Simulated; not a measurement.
## Ti₁₈SeO₃₅: single-point calculation (part 2 of 3)

Ti₁₈SeO₃₅ (defect cell, 54 atoms in the cell); DFT PBE, scalar-relativistic, plane waves, PAW, spin-polarised; cutoff 420 eV, 3×3×1 k-mesh, Gaussian smearing of 0.05 eV, collinear spins. The structure derives from an entry of the Crystallography Open Database.

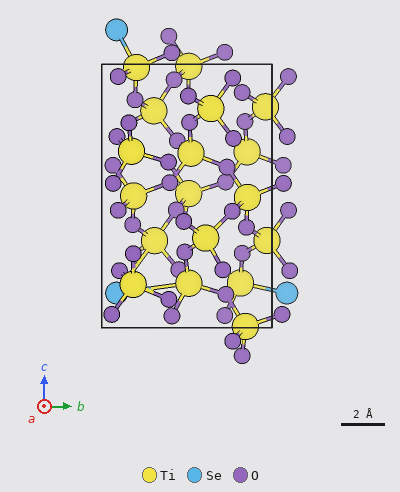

Fig. 1: The structure as given in the input (ball-and-stick view of the cell of the calculation, along the a axis; bonded neighbours outside the cell are drawn too). An atom can appear more than once, as a periodic image.

**Output, continued**
```
--- Forces (eV/Å), atoms counted from 1 ---
  atom   1  Ti     0.01952095    -0.01086276     0.01369277
  atom   2  Ti     0.00451773    -0.01650410    -0.02971952
  atom   3  Ti    -0.01377693     0.01009411     0.01621840
  atom   4  Ti    -0.00523982     0.01230804    -0.00945912
  atom   5  Ti    -0.01556252     0.00426193    -0.00116327
  atom   6  Ti    -0.00882653     0.02259401    -0.02346634
  atom   7  Ti    -0.01821339     0.00740262     0.03312709
  atom   8  Ti    -0.03204694     0.00205324    -0.02147769
  atom   9  Ti     0.01607395     0.00981240     0.01766255
  atom  10  Ti     0.01237265    -0.01389366    -0.02739782
  atom  11  Ti     0.01844481    -0.00340273     0.04547485
  atom  12  Ti     0.00662309     0.00360648    -0.01433230
  atom  13  Ti    -0.00265962     0.01045066    -0.00131236
  atom  14  Ti     0.00590558     0.00640716     0.01581705
  atom  15  Ti     0.00389592     0.00799310    -0.00698187
  atom  16  Ti     0.00051651    -0.00124243     0.00962254
  atom  17  Ti     0.00107531    -0.01963211    -0.01558172
  atom  18  Ti    -0.01108389     0.00277152     0.00781043
  atom  19  Se     0.00099582    -0.00353561    -0.00874490
  atom  20  O     -0.00416949     0.01450471    -0.00852216
  atom  21  O      0.00766123    -0.01445883     0.01094480
  atom  22  O      0.00022759    -0.00245904     0.00011767
  atom  23  O      0.00345123    -0.00718860     0.00639265
  atom  24  O      0.01231191    -0.02164087     0.01767704
  atom  25  O     -0.02051879    -0.02423471    -0.02822693
  atom  26  O      0.01514550     0.01952177     0.02536457
  atom  27  O     -0.01079150    -0.01990888    -0.01332769
  atom  28  O      0.00402718     0.00121825     0.00741442
  atom  29  O      0.00247637    -0.00397471    -0.00642076
  atom  30  O      0.01320065     0.01224461     0.01680980
  atom  31  O     -0.01326971    -0.00089359     0.00294474
  atom  32  O     -0.01965612     0.00008841     0.01792220
  atom  33  O      0.00811740    -0.00097337    -0.01307662
  atom  34  O      0.00067660    -0.00038280     0.00500074
  atom  35  O      0.02603221    -0.00253478    -0.02668177
  atom  36  O      0.01299777    -0.00499149    -0.00622252
  atom  37  O     -0.00015780    -0.00326125    -0.01233665
  atom  38  O      0.02639309     0.00610115     0.02558548
  atom  39  O     -0.00735533    -0.00117785    -0.00972677
  atom  40  O     -0.01504828    -0.00253891    -0.00632777
  atom  41  O     -0.02575720    -0.00404653    -0.02187585
  atom  42  O     -0.00225848     0.00299032     0.00222231
  atom  43  O      0.00840305     0.00453304    -0.00736332
  atom  44  O     -0.00099371    -0.01258545     0.01452035
  atom  45  O     -0.00071589     0.00701970    -0.01164826
  atom  46  O     -0.00657026    -0.01680308     0.01594098
  atom  47  O      0.01143656     0.02976521    -0.02891684
  atom  48  O     -0.00391055    -0.00708779     0.01163362
  atom  49  O      0.01423263    -0.02160004    -0.01779716
  atom  50  O      0.00571564    -0.00874818    -0.00529465
  atom  51  O      0.00777274     0.00720885     0.00385398
  atom  52  O     -0.00122929     0.00353095     0.00122408
  atom  53  O     -0.01828109     0.02799377     0.02507867
  atom  54  O     -0.01212696     0.01412606     0.01335265
  max |Σ_I F_I| component: 3.79e-5 eV/Å
--- Band table (eV; the first three rows and the last of 10) ---
  k-point 0 ↑: bands = ["-52.6763", "-52.6528", "-52.6337", "-52.6283", "-52.6255", "-52.6209", "-52.6136", "-52.6112", "-52.6065", "-52.6048", ... 66 levels left out ..., "-28.7722", "-13.5021", "-13.2947", "-13.2712", "-13.2300", "-13.2008", "-13.1789", "-13.1684", "-13.1555", "-13.1337", "-13.0324", "-13.0232", "-13.0154", "-12.9910", "-12.9477", "-12.9396", "-12.8827", "-12.8648", "-12.8386", "-12.8238", "-12.8016", "-12.7847", "-12.7781", "-12.7738", "-12.7695", "-12.7611", "-12.7600", "-12.7475", "-12.7460",
      "-12.7407", "-12.7384", "-12.7316", "-12.7165", "-12.7083", "-12.7012", "-12.6634", "-6.9326", "-0.3254", "-0.3050", "-0.2938", "-0.2914", "-0.2635", "-0.2559", "-0.2433", "-0.2388", "-0.2380", "-0.2283", "-0.2179", "-0.2036", "-0.1658", "-0.1519", "-0.1413", "-0.1170", "-0.1006", "-0.0702", "-0.0574", "-0.0516", "-0.0458", "-0.0279", "-0.0228", "-0.0095", "-0.0078", "-0.0061", "0.0083", "0.0260", "0.0311", "0.0535", "0.0776", "0.0897",
      "0.0956", "0.1141", "0.1597", "0.1936", "0.2192", "0.2600", "0.2795", "0.2901", "0.3811", "0.3974", "0.4088", "0.4261", "0.4719", "0.5359", "0.5573", "0.5820", "0.5927", "0.6046", "0.6138", "0.6225", "0.6566", "0.6755", "0.7429", "0.8863", "0.9424", "0.9827", "1.0230", "1.0443", "1.0697", "1.0908", "1.1034", "1.1131", "1.1495", "1.1618", "1.2017", "1.2290", "1.3231", "1.3619", "1.4053", "1.4545",
      "1.4834", "1.5055", "1.5567", "1.6388", "1.6565", "1.6902", "1.7310", "1.7808", "1.7897", "1.8090", "1.8240", "1.8504", "1.8635", "1.8705", "1.9058", "1.9560", "2.0061", "2.0860", "2.0999", "2.1406", "2.1955", "2.2487", "2.2606", "2.2794", "2.2864", "2.3045", "2.3224", "2.3459", "2.4300", "2.4431", "2.4759", "2.4952", "2.5102", "2.7716", "3.2397", "3.8980", "6.1896", "6.2811", "6.2857", "6.4207",
      "6.5036", "6.6462", "6.6849", "6.6935", "6.7525", "6.7751", "6.7894", "6.8146", "6.8830", "6.9106", "6.9507", "6.9736", "6.9916", "7.0500", "7.0562", "7.0850", "7.0995", "7.1469", "7.1883", "7.2565", "7.2881", "7.3272", "7.3418", "7.3703", "7.3972", "7.4670", "7.5324", "7.5578", "7.5884", "7.6249", "7.6713", "7.7196", "7.8548", "7.8837", "7.9329", "7.9500", "7.9910", "8.0197", "8.0536", "8.0884",
      "8.1142", "8.1694", "8.1945", "8.2423", "8.2615", "8.2791", "8.3647", "8.4123", "8.4507", "8.4708", "8.6074"]
  k-point 1 ↑: bands = ["-52.6763", "-52.6528", "-52.6337", "-52.6283", "-52.6255", "-52.6211", "-52.6135", "-52.6112", "-52.6066", "-52.6050", ... 66 levels left out ..., "-28.7723", "-13.4515", "-13.3229", "-13.2668", "-13.2464", "-13.2370", "-13.2237", "-13.2054", "-13.1241", "-13.1042", "-13.0717", "-13.0328", "-12.9662", "-12.9320", "-12.9266", "-12.9129", "-12.8912", "-12.8767", "-12.8306", "-12.8274", "-12.8042", "-12.7925", "-12.7901", "-12.7798", "-12.7767", "-12.7696", "-12.7605", "-12.7543", "-12.7505",
      "-12.7438", "-12.7342", "-12.7255", "-12.7132", "-12.7063", "-12.7024", "-12.6632", "-6.9326", "-0.3222", "-0.3128", "-0.3023", "-0.2883", "-0.2700", "-0.2538", "-0.2405", "-0.2347", "-0.2297", "-0.2139", "-0.1981", "-0.1762", "-0.1598", "-0.1445", "-0.1338", "-0.1116", "-0.0985", "-0.0895", "-0.0786", "-0.0662", "-0.0573", "-0.0441", "-0.0258", "-0.0131", "-0.0026", "0.0132", "0.0273", "0.0353", "0.0524", "0.0710", "0.0825", "0.0884",
      "0.1008", "0.1448", "0.1612", "0.2071", "0.2406", "0.2540", "0.2793", "0.3078", "0.3692", "0.3901", "0.4261", "0.4382", "0.4541", "0.4781", "0.5198", "0.5472", "0.5937", "0.5958", "0.6356", "0.6493", "0.6827", "0.7107", "0.7308", "0.7653", "0.7822", "0.8708", "0.8957", "0.9781", "1.0105", "1.0398", "1.1232", "1.1726", "1.2108", "1.2403", "1.2825", "1.3578", "1.3752", "1.4336", "1.4499", "1.4990",
      "1.5162", "1.5328", "1.5584", "1.5986", "1.6541", "1.6632", "1.6945", "1.7146", "1.7665", "1.7981", "1.8054", "1.8581", "1.8813", "1.9175", "1.9613", "1.9991", "2.0223", "2.0849", "2.1306", "2.1567", "2.1857", "2.2226", "2.2592", "2.2841", "2.3076", "2.3119", "2.3314", "2.3407", "2.3798", "2.3990", "2.4226", "2.4644", "2.5373", "2.7693", "3.2298", "3.8968", "6.2593", "6.3867", "6.3983", "6.4538",
      "6.5112", "6.5705", "6.6138", "6.6558", "6.6957", "6.7263", "6.7495", "6.7824", "6.7971", "6.8258", "6.9197", "6.9281", "6.9468", "6.9927", "7.0203", "7.0759", "7.1335", "7.2051", "7.2404", "7.2656", "7.3130", "7.3185", "7.3532", "7.3802", "7.4215", "7.4680", "7.5169", "7.6216", "7.6754", "7.7060", "7.7351", "7.7835", "7.8431", "7.8890", "7.9103", "7.9629", "8.0345", "8.0530", "8.0887", "8.1125",
      "8.1206", "8.1660", "8.2171", "8.2430", "8.3054", "8.3411", "8.3875", "8.4246", "8.4415", "8.5448", "8.6160"]
  k-point 2 ↑: bands = ["-52.6763", "-52.6528", "-52.6336", "-52.6284", "-52.6255", "-52.6210", "-52.6135", "-52.6111", "-52.6067", "-52.6048", ... 66 levels left out ..., "-28.7722", "-13.4493", "-13.3213", "-13.2633", "-13.2591", "-13.2308", "-13.2286", "-13.2060", "-13.1346", "-13.0934", "-13.0700", "-13.0288", "-12.9635", "-12.9306", "-12.9231", "-12.9104", "-12.8978", "-12.8792", "-12.8373", "-12.8253", "-12.8029", "-12.7955", "-12.7853", "-12.7790", "-12.7770", "-12.7684", "-12.7584", "-12.7557", "-12.7499",
      "-12.7450", "-12.7392", "-12.7274", "-12.7127", "-12.7043", "-12.6991", "-12.6645", "-6.9325", "-0.3300", "-0.3106", "-0.2892", "-0.2835", "-0.2657", "-0.2556", "-0.2434", "-0.2389", "-0.2260", "-0.2153", "-0.2016", "-0.1902", "-0.1643", "-0.1413", "-0.1303", "-0.1084", "-0.0989", "-0.0869", "-0.0771", "-0.0605", "-0.0528", "-0.0434", "-0.0246", "-0.0118", "-0.0034", "0.0186", "0.0263", "0.0316", "0.0569", "0.0668", "0.0705", "0.0880",
      "0.1038", "0.1323", "0.1789", "0.2082", "0.2301", "0.2522", "0.2770", "0.3210", "0.3710", "0.3856", "0.4149", "0.4418", "0.4549", "0.4765", "0.5100", "0.5367", "0.5636", "0.6037", "0.6286", "0.6544", "0.6763", "0.6977", "0.7279", "0.7887", "0.8090", "0.8601", "0.9258", "0.9714", "0.9991", "1.0447", "1.1366", "1.1626", "1.2205", "1.2369", "1.3071", "1.3303", "1.3960", "1.4152", "1.4586", "1.4819",
      "1.5116", "1.5467", "1.5893", "1.6345", "1.6438", "1.6774", "1.6983", "1.7121", "1.7287", "1.7674", "1.8136", "1.8414", "1.9092", "1.9346", "1.9716", "2.0220", "2.0382", "2.0572", "2.1048", "2.1244", "2.1947", "2.2091", "2.2617", "2.2773", "2.3002", "2.3134", "2.3291", "2.3465", "2.3588", "2.3998", "2.4157", "2.4645", "2.5665", "2.7819", "3.2229", "3.8917", "6.2747", "6.3692", "6.4097", "6.4860",
      "6.5150", "6.5594", "6.6318", "6.6679", "6.6992", "6.7177", "6.7407", "6.7664", "6.7885", "6.8400", "6.8910", "6.9200", "6.9443", "6.9751", "7.0024", "7.0448", "7.1206", "7.1661", "7.2347", "7.2696", "7.3004", "7.3438", "7.3603", "7.4015", "7.4217", "7.5390", "7.6052", "7.6234", "7.6968", "7.7033", "7.7334", "7.7665", "7.8137", "7.8712", "7.9146", "7.9645", "7.9990", "8.0390", "8.0549", "8.1115",
      "8.1369", "8.1619", "8.2014", "8.2655", "8.3212", "8.3744", "8.3914", "8.4081", "8.4319", "8.5321", "8.6216"]
  k-point 4 ↓: bands = ["-52.6763", "-52.6528", "-52.6336", "-52.6284", "-52.6255", "-52.6210", "-52.6135", "-52.6110", "-52.6064", "-52.6050", ... 66 levels left out ..., "-28.7723", "-13.4485", "-13.3180", "-13.2819", "-13.2570", "-13.2344", "-13.2160", "-13.1975", "-13.1284", "-13.1019", "-13.0743", "-13.0294", "-12.9591", "-12.9381", "-12.9210", "-12.9104", "-12.8923", "-12.8854", "-12.8405", "-12.8228", "-12.8000", "-12.7925", "-12.7862", "-12.7793", "-12.7754", "-12.7697", "-12.7628", "-12.7544", "-12.7480",
      "-12.7405", "-12.7386", "-12.7222", "-12.7148", "-12.7084", "-12.7035", "-12.6637", "-6.9326", "-0.3386", "-0.3120", "-0.2924", "-0.2803", "-0.2711", "-0.2576", "-0.2475", "-0.2324", "-0.2242", "-0.2098", "-0.1986", "-0.1798", "-0.1514", "-0.1360", "-0.1304", "-0.1180", "-0.1008", "-0.0938", "-0.0854", "-0.0692", "-0.0536", "-0.0391", "-0.0259", "-0.0123", "0.0046", "0.0193", "0.0235", "0.0387", "0.0533", "0.0701", "0.0799", "0.0934",
      "0.1079", "0.1372", "0.1762", "0.2011", "0.2310", "0.2535", "0.2637", "0.3036", "0.3645", "0.3917", "0.3978", "0.4367", "0.4531", "0.4719", "0.5233", "0.5539", "0.5745", "0.5941", "0.6503", "0.6631", "0.6925", "0.6960", "0.7267", "0.7665", "0.8315", "0.8711", "0.8759", "0.9593", "1.0239", "1.0484", "1.1470", "1.1651", "1.2230", "1.2518", "1.2987", "1.3430", "1.3688", "1.4061", "1.4557", "1.4816",
      "1.5080", "1.5474", "1.5688", "1.6343", "1.6442", "1.6790", "1.6922", "1.7059", "1.7382", "1.7817", "1.7985", "1.8563", "1.8763", "1.9371", "1.9810", "1.9906", "2.0249", "2.0682", "2.0952", "2.1377", "2.2099", "2.2306", "2.2665", "2.2862", "2.3094", "2.3209", "2.3395", "2.3555", "2.3720", "2.3943", "2.4240", "2.4548", "2.5254", "2.7692", "3.2233", "3.9130", "6.2916", "6.3479", "6.3962", "6.4602",
      "6.5000", "6.5877", "6.6190", "6.6509", "6.6661", "6.7178", "6.7595", "6.7694", "6.7995", "6.8374", "6.8887", "6.9222", "6.9574", "6.9800", "7.0235", "7.0766", "7.1555", "7.2030", "7.2295", "7.2584", "7.2963", "7.3346", "7.3756", "7.4070", "7.4337", "7.5291", "7.5536", "7.6102", "7.6480", "7.6803", "7.7384", "7.7737", "7.8163", "7.8908", "7.9359", "7.9880", "8.0149", "8.0407", "8.0640", "8.0797",
      "8.1139", "8.1603", "8.2273", "8.2718", "8.3224", "8.3729", "8.3920", "8.4162", "8.4424", "8.5510", "8.6048"]
--- Löwdin populations: 54 sites ---
  site symbol       q [e]    m [muB]
     0     Ti     10.7966    -0.0000
     1     Ti     10.6609     0.0000
     2     Ti     10.6723    -0.0000
     3     Ti     10.6658     0.0000
     4     Ti     10.6665     0.0000
     5     Ti     10.6652     0.0000
     6     Ti     10.6807     0.0000
     7     Ti     10.6681    -0.0000
     8     Ti     10.6613     0.0000
     9     Ti     10.6606     0.0000
    10     Ti     10.6645     0.0000
    11     Ti     10.6631     0.0000
    12     Ti     10.7963    -0.0000
    13     Ti     10.6633     0.0000
    14     Ti     10.6632     0.0000
    15     Ti     10.6628     0.0000
    16     Ti     10.6647    -0.0000
    17     Ti     10.6620     0.0000
    18     Se     16.4371     0.0000
    19      O      6.6251    -0.0000
    20      O      6.6134     0.0000
    21      O      6.6262    -0.0000
    22      O      6.6215    -0.0000
    23      O      6.6208    -0.0000
    24      O      6.6149    -0.0000
    25      O      6.6290    -0.0000
    26      O      6.6254    -0.0000
    27      O      6.6277    -0.0000
    28      O      6.6247    -0.0000
    29      O      6.6203    -0.0000
    30      O      6.6257    -0.0000
    31      O      6.6210    -0.0000
    32      O      6.6294    -0.0000
    33      O      6.6233    -0.0000
    34      O      6.6136    -0.0000
    35      O      6.6286     0.0000
    36      O      6.6172    -0.0000
    37      O      6.6053     0.0000
    38      O      6.6149    -0.0000
    39      O      6.6258    -0.0000
    40      O      6.6172    -0.0000
    41      O      6.6265    -0.0000
    42      O      6.6245    -0.0000
    43      O      6.6250    -0.0000
    44      O      6.6277    -0.0000
    45      O      6.6289    -0.0000
    46      O      6.5968    -0.0000
    47      O      6.6218    -0.0000
    48      O      6.6313     0.0000
    49      O      6.6327    -0.0000
    50      O      6.6156    -0.0000
    51      O      6.6263    -0.0000
    52      O      6.6212     0.0000
    53      O      6.6254    -0.0000
  spilling = 0.003508 (of n_electrons = 442.000000)
--- Bader charges: 54 sites ---
  site symbol  charge [e]  shift [e]    m [muB]
     0     Ti      2.0576     0.0073     0.0000
     1     Ti      2.2020     0.0091     0.0000
     2     Ti      2.1979     0.0087     0.0000
     3     Ti      2.1986     0.0090     0.0000
     4     Ti      2.2016     0.0090     0.0000
     5     Ti      2.1983     0.0091     0.0000
     6     Ti      2.2016     0.0087     0.0000
     7     Ti      2.1974     0.0091     0.0000
     8     Ti      2.2033     0.0091     0.0000
     9     Ti      2.2022     0.0089     0.0000
    10     Ti      2.2007     0.0092     0.0000
    11     Ti      2.2011     0.0089     0.0000
    12     Ti      2.0612     0.0073     0.0000
    13     Ti      2.2009     0.0092     0.0000
    14     Ti      2.2014     0.0091     0.0000
    15     Ti      2.2011     0.0092     0.0000
    16     Ti      2.1989     0.0090     0.0000
    17     Ti      2.2019     0.0092     0.0000
    18     Se     -0.8659     0.0004     0.0000
    19      O     -1.1004     0.0046     0.0000
    20      O     -1.0903     0.0046     0.0000
    21      O     -1.1021     0.0046     0.0000
    22      O     -1.0987     0.0045     0.0000
    23      O     -1.0962     0.0046     0.0000
    24      O     -1.0979     0.0047     0.0000
    25      O     -1.1026     0.0045     0.0000
    26      O     -1.1013     0.0045     0.0000
    27      O     -1.1024     0.0045     0.0000
    28      O     -1.1021     0.0044     0.0000
    29      O     -1.0955     0.0046     0.0000
    30      O     -1.1004     0.0045     0.0000
    31      O     -1.0997     0.0045     0.0000
    32      O     -1.1028     0.0045     0.0000
    33      O     -1.0986     0.0045     0.0000
    34      O     -1.0905     0.0046     0.0000
    35      O     -1.1048     0.0045     0.0000
    36      O     -1.0945     0.0046     0.0000
    37      O     -1.0915     0.0047     0.0000
    38      O     -1.0916     0.0047     0.0000
    39      O     -1.0999     0.0045     0.0000
    40      O     -1.0939     0.0047     0.0000
    41      O     -1.1012     0.0045     0.0000
    42      O     -1.1010     0.0043     0.0000
    43      O     -1.0999     0.0045     0.0000
    44      O     -1.1039     0.0045     0.0000
    45      O     -1.1030     0.0045     0.0000
    46      O     -1.0833     0.0050     0.0000
    47      O     -1.0979     0.0045     0.0000
    48      O     -1.1124     0.0042     0.0000
    49      O     -1.1069     0.0045     0.0000
    50      O     -1.0952     0.0047     0.0000
    51      O     -1.1011     0.0046     0.0000
    52      O     -1.0991     0.0045     0.0000
    53      O     -1.0993     0.0045     0.0000
  estimated error of the sums over rays = 5.5e-4 e
```

Time and hardware: the run behind this (54 atoms in its input) needed 3.1 min of wall time on 8 threads of AMD EPYC 7R43 (Zen 3), with a peak memory of 8.7 GiB. Command: `dft run input.yaml --threads 8 --pin off --max-ram 16384MiB --backend cpu --events-out ev --progress --plain --runs-dir out`. The host was shared with other jobs. The program was a development build.
